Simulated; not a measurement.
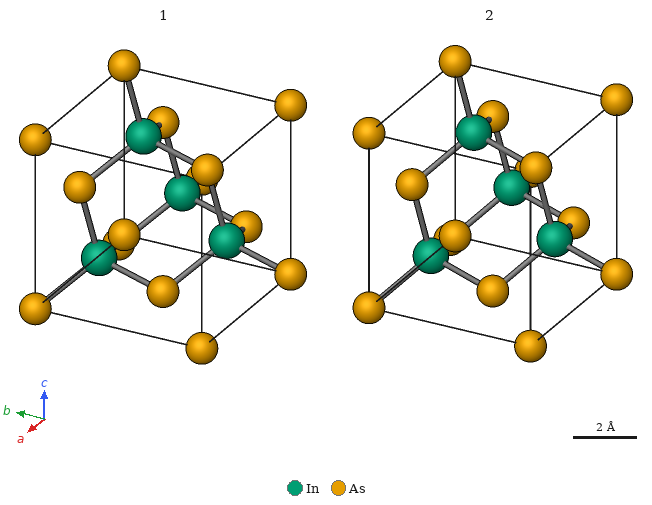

Two geometries of solid InAs (set up in F-43m): one is the relaxed structure, the other was perturbed away from it. The picture is a ball-and-stick view of the conventional cell (2 times the calculation's cell), seen from a free direction. Lengths and directions refer to the drawn axes.

Theory: DFT PBEsol, scalar-relativistic, plane waves, PAW. (plane-wave cutoff 420 eV; k-point mesh 12 × 12 × 10; occupations gaussian; smearing width 0.1 eV; no spin polarisation)

> Which is the distorted one, and what does the distortion cost?

Structure 2 is the perturbed one. Biaxial strain in the a–b plane, −3.0 %, is applied. The c axis and the atoms are relaxed. The energy rises by 12.4 meV per atom. Pressure: 0.0 GPa before, 1.6 GPa after. The principal stresses (compression positive) are 0.0 GPa along c and 2.4 GPa across it. Cell: a = b 6.087 → 5.905 Å (−3.0 %), c 6.087 → 6.287 Å (+3.3 %). Volume −2.8 %. No atom moves by more than 0.005 Å relative to the cell. Some distances before and after: As–In 2.636 → 2.613 Å. The space group (tolerance 0.01 Å) goes from F-43m (No. 216) to I-4m2 (No. 119).

Wall-clock times with 4 atoms in the input, where recorded: PBEsol single point, 74 s on one thread of Intel Xeon Platinum 8259CL (Skylake/Cascade Lake); PBEsol cell relaxation, 2.6 min on one thread of Intel Xeon Platinum 8488C (Sapphire Rapids). This isn't a like-for-like benchmark. The hosts were shared with other jobs. The program was a development build.
